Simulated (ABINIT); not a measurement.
GaAs: single-point calculation

The run: single-point calculation of GaAs (2 atoms in the cell). Method and program: Kohn-Sham DFT of a periodic cell, LDA, JTH PAW LDA v2.0, no spin polarisation (ABINIT 10.8.3).

The structure derives from an entry of the Crystallography Open Database.

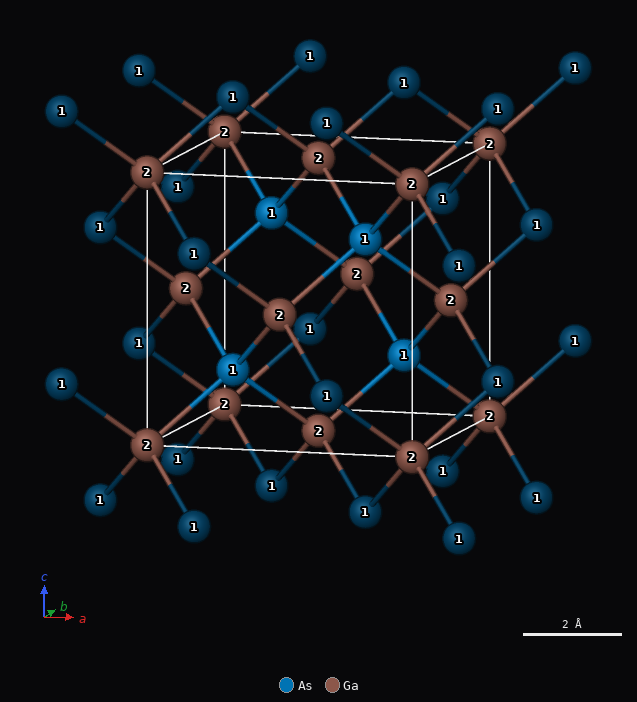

**Figure 1.** The structure (ball-and-stick view of the cell 4 times as large as that of the calculation, set on its symmetry axes, seen slightly off an axis; neighbours outside the cell are drawn fainter; atoms are numbered from 1 in the order of the input). Near neighbours in the crystal (not all of them lie inside the picture): As has 4 Ga at 2.45 Å; Ga has 4 As at 2.45 Å.

Input file:
```
# Pseudopotentials
pp_dirpath "./"
pseudos "As.LDA_PW-JTH.xml, Ga.LDA_PW-JTH.xml"

# Structure
acell 3.9977696088 3.9977696088 3.9977696088 Angstrom
rprim
     0.0000000000     0.7071067812     0.7071067812
     0.7071067812     0.0000000000     0.7071067812
     0.7071067812     0.7071067812     0.0000000000
ntypat 2
znucl 33 31
natom 2
typat 1 2
xred
     0.7500000000     0.7500000000     0.7500000000
     0.0000000000     0.0000000000     0.0000000000

# Plane-wave basis
ecut 17.0
pawecutdg 34.0

# k points
kptopt 1
ngkpt 8 8 8
nshiftk 1
shiftk 0.0 0.0 0.0

# Exchange and correlation
ixc 7

# Bands and occupations
nband 18
occopt 6
tsmear 0.00183747

# SCF cycle
nstep 100
tolvrs 1.0e-10

# Output
iomode 3
prtwf 0
prtden 0
prteig 0
prtebands 0
```

Command:
```bash
abinit run.abi > log 2>&1
```

Output:
```
.Version 10.8.3 of ABINIT
 Symmetries : space group F-4 3 m (#216); Bravais cF (face-center cubic)
================================================================================
 Values of the parameters that define the memory need of the present run
     intxc =       0    ionmov =       0      iscf =      17    lmnmax =      18
     lnmax =       6     mgfft =      30  mpssoang =       3    mqgrid =    3001
     natom =       2  nloc_mem =       2    nspden =       1   nspinor =       1
    nsppol =       1      nsym =      24    n1xccc =       1    ntypat =       2
    occopt =       6   xclevel =       1
       mpw =        1036          nfft =       27000          nkpt =          29
 PAW method is used; the additional fine FFT grid is defined by:
   mgfftf=        40    nfftf =     64000
================================================================================
================================================================================

--------------------------------------------------------------------------------
------------- Echo of variables that govern the present computation ------------
--------------------------------------------------------------------------------
 -outvars: echo values of preprocessed input variables --------
            acell      7.5546896751E+00  7.5546896751E+00  7.5546896751E+00 Bohr
              amu      7.49215900E+01  6.97230000E+01
             ecut      1.70000000E+01 Hartree
              ixc           7
         kptrlatt        8    0    0      0    8    0      0    0    8
          kptrlen      6.04375174E+01
            natom           2
            nband          18
            ngfft          30      30      30
          ngfftdg          40      40      40
             nkpt          29
            nstep         100
             nsym          24
           ntypat           2
           occopt           6
        pawecutdg      3.40000000E+01 Hartree
           prtden           0
        prtebands           0
           prteig           0
            prtwf           0
            rprim      0.0000000000E+00  7.0710678120E-01  7.0710678120E-01
                       7.0710678120E-01  0.0000000000E+00  7.0710678120E-01
                       7.0710678120E-01  7.0710678120E-01  0.0000000000E+00
          spgroup         216
           tolvrs      1.00000000E-10
           tsmear      1.83747000E-03 Hartree
            typat      1  2
           useylm           1
           xangst      4.2402750001E+00  4.2402750001E+00  4.2402750001E+00
                       0.0000000000E+00  0.0000000000E+00  0.0000000000E+00
            xcart      8.0129584487E+00  8.0129584487E+00  8.0129584487E+00
                       0.0000000000E+00  0.0000000000E+00  0.0000000000E+00
             xred      7.5000000000E-01  7.5000000000E-01  7.5000000000E-01
                       0.0000000000E+00  0.0000000000E+00  0.0000000000E+00
            znucl       33.00000   31.00000

================================================================================

 chkinp: Checking input parameters for consistency.

================================================================================
== DATASET  1 ==================================================================

--- !DatasetInfo
iteration_state: {dtset: 1, }
dimensions: {natom: 2, nkpt: 29, mband: 18, nsppol: 1, nspinor: 1, nspden: 1, mpw: 1036, }
cutoff_energies: {ecut:  17.0, pawecutdg:  34.0, }
electrons: {nelect:   2.80000000E+01, charge:   0.00000000E+00, occopt:   6.00000000E+00, tsmear:   1.83747000E-03, }
meta: {optdriver: 0, ionmov: 0, optcell: 0, iscf: 17, paral_kgb: 0, }
...

 Exchange-correlation functional for the present dataset will be:
  LDA: Perdew-Wang 92 LSD fit to Ceperley-Alder data - ixc=7
  J.P.Perdew and Y.Wang, PRB 45, 13244 (1992)

 Real(R)+Recip(G) space primitive vectors, cartesian coordinates (Bohr,Bohr^-1):
 R(1)=  0.0000000  5.3419723  5.3419723  G(1)= -0.0935984  0.0935984  0.0935984
 R(2)=  5.3419723  0.0000000  5.3419723  G(2)=  0.0935984 -0.0935984  0.0935984
 R(3)=  5.3419723  5.3419723  0.0000000  G(3)=  0.0935984  0.0935984 -0.0935984
 Unit cell volume ucvol=  3.0488418E+02 bohr^3
 Angles (23,13,12)=  6.00000000E+01  6.00000000E+01  6.00000000E+01 degrees

 Coarse grid specifications (used for wave-functions):

 getcut: wavevector=  0.0000  0.0000  0.0000  ngfft=  30  30  30
         ecut(hartree)=     17.000   => boxcut(ratio)=   2.14189

 Fine grid specifications (used for densities):

 getcut: wavevector=  0.0000  0.0000  0.0000  ngfft=  40  40  40
         ecut(hartree)=     34.000   => boxcut(ratio)=   2.01715

--- Pseudopotential description ------------------------------------------------
- pspini: atom type   1  psp file is ./As.LDA_PW-JTH.xml
 Pseudopotential format is: paw10
 basis_size (lnmax)=  6 (lmn_size= 18), orbitals=   0   0   1   1   2   2
 Spheres core radius: rc_sph= 2.10391912
 Shapefunction is BESSEL type: shapef(r,l)=aa(1,l)*jl(q(1,l)*r)+aa(2,l)*jl(q(2,l)*r)
 Radius for shape functions =  1.70360438
 Compensation charge density is not taken into account in XC energy/potential

- pspini: atom type   2  psp file is ./Ga.LDA_PW-JTH.xml
 Pseudopotential format is: paw10
 basis_size (lnmax)=  6 (lmn_size= 18), orbitals=   0   0   1   1   2   2
 Spheres core radius: rc_sph= 2.10359248
 Shapefunction is BESSEL type: shapef(r,l)=aa(1,l)*jl(q(1,l)*r)+aa(2,l)*jl(q(2,l)*r)
 Radius for shape functions =  1.80829011
 Compensation charge density is not taken into account in XC energy/potential

   1.24048493E+03                                ecore*ucvol(ha*bohr**3)
--------------------------------------------------------------------------------

================================================================================

--- !BeginCycle
iteration_state: {dtset: 1, }
solver: {iscf: 17, nstep: 100, nline: 4, wfoptalg: 10, }
tolerances: {tolvrs: 1.00E-10, }
...

     iter   Etot(hartree)      deltaE(h)  residm     nres2
 ETOT  1  -192.76696022173    -1.928E+02 9.902E+00 1.343E+00
 ETOT  2  -193.46102929278    -6.941E-01 1.221E-02 5.003E-01
 ETOT  3  -193.45801037401     3.019E-03 7.155E-03 7.093E-02
 ETOT  4  -193.45771113448     2.992E-04 4.371E-04 1.006E-02
 ETOT  5  -193.45768756135     2.357E-05 4.556E-04 3.103E-03
 ETOT  6  -193.45768785836    -2.970E-07 5.640E-05 2.907E-04
 ETOT  7  -193.45768697855     8.798E-07 1.641E-05 2.131E-05
 ETOT  8  -193.45768701623    -3.767E-08 7.434E-06 5.414E-07
 ETOT  9  -193.45768702067    -4.445E-09 2.114E-06 5.559E-08
 ETOT 10  -193.45768702088    -2.046E-10 9.318E-07 9.687E-10
 ETOT 11  -193.45768702088    -7.418E-12 2.709E-07 1.765E-10
 ETOT 12  -193.45768702089    -1.819E-12 1.180E-07 2.118E-11

 At SCF step   12       nres2   =  2.12E-11 < tolvrs=  1.00E-10 =>converged.

 Cartesian components of stress tensor (hartree/bohr^3)
  sigma(1 1)=  6.93371489E-05  sigma(3 2)=  0.00000000E+00
  sigma(2 2)=  6.93371489E-05  sigma(3 1)=  0.00000000E+00
  sigma(3 3)=  6.93371489E-05  sigma(2 1)=  0.00000000E+00

--- !ResultsGS
iteration_state: {dtset: 1, }
comment   : Summary of ground state results
lattice_vectors:
- [  0.0000000,   5.3419723,   5.3419723, ]
- [  5.3419723,   0.0000000,   5.3419723, ]
- [  5.3419723,   5.3419723,   0.0000000, ]
lattice_lengths: [   7.55469,    7.55469,    7.55469, ]
lattice_angles: [ 60.000,  60.000,  60.000, ] # degrees, (23, 13, 12)
lattice_volume:   3.0488418E+02
convergence: {deltae: -1.819E-12, res2:  2.118E-11, residm:  1.180E-07, diffor: null, }
etotal    :  -1.93457687E+02
entropy   :   0.00000000E+00
fermie    :   1.60965228E-01
cartesian_stress_tensor: # hartree/bohr^3
- [  6.93371489E-05,   0.00000000E+00,   0.00000000E+00, ]
- [  0.00000000E+00,   6.93371489E-05,   0.00000000E+00, ]
- [  0.00000000E+00,   0.00000000E+00,   6.93371489E-05, ]
pressure_GPa:  -2.0400E+00
xred      :
- [  7.5000E-01,   7.5000E-01,   7.5000E-01, As]
- [  0.0000E+00,   0.0000E+00,   0.0000E+00, Ga]
cartesian_forces: # hartree/bohr
- [  3.93792585E-31,   3.93792585E-31,  -1.18137775E-30, ]
- [ -3.93792585E-31,  -3.93792585E-31,   1.18137775E-30, ]
force_length_stats: {min:   1.30606225E-30, max:   1.30606225E-30, mean:   1.30606225E-30, }
...

 Integrated electronic density in atomic spheres:
 ------------------------------------------------
 Atom  Sphere_radius  Integrated_density
    1        2.10392         12.73783085
    2        2.10359         11.09501800

================================================================================

 ----iterations are completed or convergence reached----

 Mean square residual over all n,k,spin=   25.878E-11; max=  11.803E-08
 reduced coordinates (array xred) for    2 atoms
       0.750000000000      0.750000000000      0.750000000000
       0.000000000000      0.000000000000      0.000000000000
 rms dE/dt=  5.9500E-30; max dE/dt=  8.4145E-30; dE/dt below (all hartree)
    1       0.000000000000      0.000000000000      0.000000000000
    2      -0.000000000000     -0.000000000000      0.000000000000

 cartesian coordinates (angstrom) at end:
    1      4.24027500008663     4.24027500008663     4.24027500008663
    2      0.00000000000000     0.00000000000000     0.00000000000000

 cartesian forces (hartree/bohr) at end:
    1      0.00000000000000     0.00000000000000    -0.00000000000000
    2     -0.00000000000000    -0.00000000000000     0.00000000000000
 frms,max,avg= 7.5405539E-31 1.1813778E-30   0.000E+00  0.000E+00  0.000E+00 h/b

 cartesian forces (eV/Angstrom) at end:
    1      0.00000000000000     0.00000000000000    -0.00000000000000
    2     -0.00000000000000    -0.00000000000000     0.00000000000000
 frms,max,avg= 3.8775087E-29 6.0748887E-29   0.000E+00  0.000E+00  0.000E+00 e/A
 length scales=  7.554689675109  7.554689675109  7.554689675109 bohr
              =  3.997769608800  3.997769608800  3.997769608800 angstroms
 Fermi (or HOMO) energy (hartree) =   0.16097   Average Vxc (hartree)=  -0.34112
 Eigenvalues (hartree) for nkpt=  29  k points:
 kpt#   1, nband= 18, wtk=  0.00195, kpt=  0.0000  0.0000  0.0000 (reduced coord)
  -1.13629   -1.13629   -1.13629   -1.13599   -1.13599   -0.38796   -0.38796   -0.38796
  -0.38512   -0.38512   -0.31047    0.15942    0.15942    0.15942    0.16963    0.29483
   0.29483    0.29483
      occupation numbers for kpt#   1
   2.00000    2.00000    2.00000    2.00000    2.00000    2.00000    2.00000    2.00000
   2.00000    2.00000    2.00000    2.00000    2.00000    2.00000   -0.00000    0.00000
   0.00000    0.00000
 prteigrs : prtvol=0 or 1, do not print more k-points.

--- !EnergyTerms
iteration_state     : {dtset: 1, }
comment             : Components of total free energy in Hartree
kinetic             :  8.96011111109925E+00
hartree             :  6.17694166819958E+01
xc                  : -3.77423900136682E+00
Ewald energy        : -9.91764168196967E+01
psp_core            :  4.06870875459167E+00
local_psp           : -1.64362291405491E+02
PAW spherical_terms : -9.42976642115712E-01
internal            : -1.93457687320984E+02
'-kT*entropy'       :  6.24227188147056E-07
total_energy        : -1.93457686696757E+02
total_energy_eV     : -5.26425183495942E+03
...

--- !EnergyTermsDC
iteration_state     : {dtset: 1, }
comment             : '"Double-counting" decomposition of free energy'
band_energy         : -1.55206179227247E+01
Ewald energy        : -9.91764168196967E+01
psp_core            :  4.06870875459167E+00
xc_dc               : -6.06955566367586E+01
PAW spherical_terms : -2.21338050205249E+01
internal            : -1.93457687645113E+02
'-kT*entropy'       :  6.24227188147056E-07
total_energy_dc     : -1.93457687020886E+02
total_energy_dc_eV  : -5.26425184377943E+03
...

--- !EnergyTermsWithPAWCore
iteration_state     : {dtset: 1, }
comment             : 'Components of total free energy, including PAW core contributions'
Total energy        : -4.19922805370032E+03
Total energy DC     : -4.19922805402445E+03
Total energy (eV)   : -1.14266816504198E+05
Total energy DC (eV): -1.14266816513018E+05
...

 Cartesian components of stress tensor (hartree/bohr^3)
  sigma(1 1)=  6.93371489E-05  sigma(3 2)=  0.00000000E+00
  sigma(2 2)=  6.93371489E-05  sigma(3 1)=  0.00000000E+00
  sigma(3 3)=  6.93371489E-05  sigma(2 1)=  0.00000000E+00

-Cartesian components of stress tensor (GPa)         [Pressure= -2.0400E+00 GPa]
- sigma(1 1)=  2.03996935E+00  sigma(3 2)=  0.00000000E+00
- sigma(2 2)=  2.03996935E+00  sigma(3 1)=  0.00000000E+00
- sigma(3 3)=  2.03996935E+00  sigma(2 1)=  0.00000000E+00

== END DATASET(S) ==============================================================
================================================================================

 -outvars: echo values of variables after computation  --------
            acell      7.5546896751E+00  7.5546896751E+00  7.5546896751E+00 Bohr
           etotal     -1.9345768702E+02
            fcart      3.9379258498E-31  3.9379258498E-31 -1.1813777550E-30
                      -3.9379258498E-31 -3.9379258498E-31  1.1813777550E-30
            rprim      0.0000000000E+00  7.0710678120E-01  7.0710678120E-01
                       7.0710678120E-01  0.0000000000E+00  7.0710678120E-01
                       7.0710678120E-01  7.0710678120E-01  0.0000000000E+00
           strten      6.9337148903E-05  6.9337148903E-05  6.9337148903E-05
                       0.0000000000E+00  0.0000000000E+00  0.0000000000E+00
           xangst      4.2402750001E+00  4.2402750001E+00  4.2402750001E+00
                       0.0000000000E+00  0.0000000000E+00  0.0000000000E+00
             xred      7.5000000000E-01  7.5000000000E-01  7.5000000000E-01
                       0.0000000000E+00  0.0000000000E+00  0.0000000000E+00
 Calculation completed.
```

Summary:

```json
{"quantity": "outcome", "value": "converged"}
{"quantity": "space group (tolerance 0.01 Å)", "value": "F-43m (216)"}
{"quantity": "electrons treated", "value": "28"}
{"quantity": "free energy", "value": "−5264.2518 eV"}
{"quantity": "Fermi energy", "value": "4.380 eV"}
{"quantity": "gap on the k-point mesh", "value": "0.28 eV"}
{"quantity": "pressure", "value": "−2.04 GPa"}
{"quantity": "largest force (length of the vector)", "value": "under 0.001 eV/Å"}
{"quantity": "hardware", "value": "1 thread of Arm Neoverse V1, 24 GiB of memory available, shared host"}
{"quantity": "wall time", "value": "21 s"}
{"quantity": "peak memory", "value": "0.09 GiB"}
```
